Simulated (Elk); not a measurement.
## In: 7 runs along one coordinate

System: In (Im-3m, 1 atom in the cell).
Method: Kohn-Sham DFT of a periodic cell, LDA, APW+lo converged, no spin polarisation (Elk 11.2.3 (patched build)).

The 7 runs differ only in the geometry, by an even scaling of the cell at fixed fractional positions. The structure derives from a Materials Project entry.

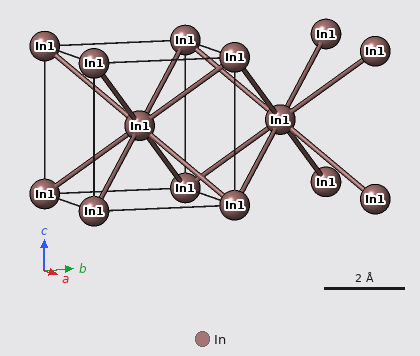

Figure 1. The structure of run 4 (ball-and-stick view of the cell 2 times as large as that of the calculation, set on its symmetry axes, repeated 1 × 2 × 1, seen slightly off an axis; atoms are numbered from 1 in the order of the input). An atom can appear more than once, as a periodic image.

**Input of run 4**
```
tasks
  0

xctype
  3

rgkmax
  10.0

gmaxvr
  20.0

lmaxapw
  10

lmaxo
  8

nrmtscf
  1.5

nxlo
  2

lorbcnd
  .true.

nempty
  8

epspot
  1e-06

epsengy
  1e-05

maxscl
  120

stype
  3

swidth
  0.001837466

tforce
  .true.

sppath
  './'

avec
  -3.55745712630 3.55745712630 3.55745712630
  3.55745712630 -3.55745712630 3.55745712630
  3.55745712630 3.55745712630 -3.55745712630

atoms
  1
  'In.in'
  1
  0.0000000000 0.0000000000 0.0000000000   0.000 0.000 0.000

ngridk
  10 10 10
```

Command:
```bash
OMP_NUM_THREADS=2 elk
```

Run 6 differs from it as follows:
```diff
-  -3.55745712630 3.55745712630 3.55745712630
-  3.55745712630 -3.55745712630 3.55745712630
-  3.55745712630 3.55745712630 -3.55745712630
+  -3.60427114113 3.60427114113 3.60427114113
+  3.60427114113 -3.60427114113 3.60427114113
+  3.60427114113 3.60427114113 -3.60427114113
```

**Results, with one run withheld**

```tsv
run	volume per atom (Å³)	free energy per atom, from the lowest run given (meV)
1	25.085	0.00
2	25.618	3.19
3	26.152	9.07
4	26.686	17.38
5	27.220	27.89
6	27.753	?
7	28.287	54.45
```

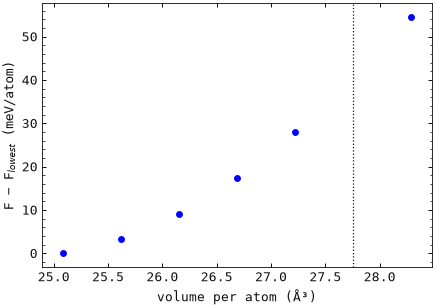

Figure 2. Free energy per atom of the runs given; the dotted line marks run 6.

What should run 6 give?

A cubic polynomial in V^(−2/3) (the Birch–Murnaghan form), fitted to the 6 runs given, misses them by at most 0.01 meV per atom. With x = V^(−2/3) − 0.11258 Å⁻², it reads F = 13.804 − 5654.6 x + 5.5727e+05 x² + 4.683e+05 x³ (meV per atom). At run 6 it gives 40.29 meV per atom, and the run itself gives 40.27. The fit has no minimum inside this range.

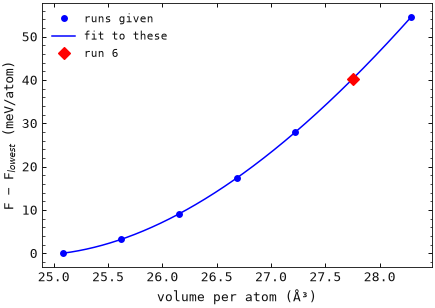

Figure 3. The fit and the withheld run.

**End of the output (run 6)**
```
[...]
 Madelung                    :     -7142.8602307535
 xc potential                :     -205.23574077507
 exchange                    :     -150.08839898340
 correlation                 :     -4.6818690077337
 electron entropic           :    -0.16678755762857E-03
 total energy                :     -5878.0923125278



Charges :
 core                        :    30.00000000
 valence                     :    19.00000000
 interstitial                :    1.702359305
 muffin-tins (core leakage)
  species : 1 (In)
   atom 1                    :    47.29764069     (  0.1301778513E-03)
 total in muffin-tins        :    47.29764069
 total calculated charge     :    48.99988512
 total charge                :    49.00000000
 error                       :   0.1148770152E-03

┌──────────────────────────────┐
│ Self-consistent loop stopped │
└──────────────────────────────┘

Warning : core states of species 1 leak from the muffin-tin :   0.1301778513E-03

Wrote STATE.OUT

Forces :
 species :    1 (In)
  atom :    1
   Hellmann-Feynman          :     0.00000000   -0.00000000    0.00000000
   IBS                       :     0.00000000    0.00000000   -0.00000000
   total force               :     0.00000000    0.00000000    0.00000000
   total magnitude           :     0.00000000
```

Warnings of the run: core states of species 1 leak from the muffin-tin.

Time and hardware: 7 timed runs behind this (LDA equation of state) took 15 to 16 s of wall time each (median 16 s), on 2 threads of Arm Neoverse V1. The hosts were shared, so the times are rough.
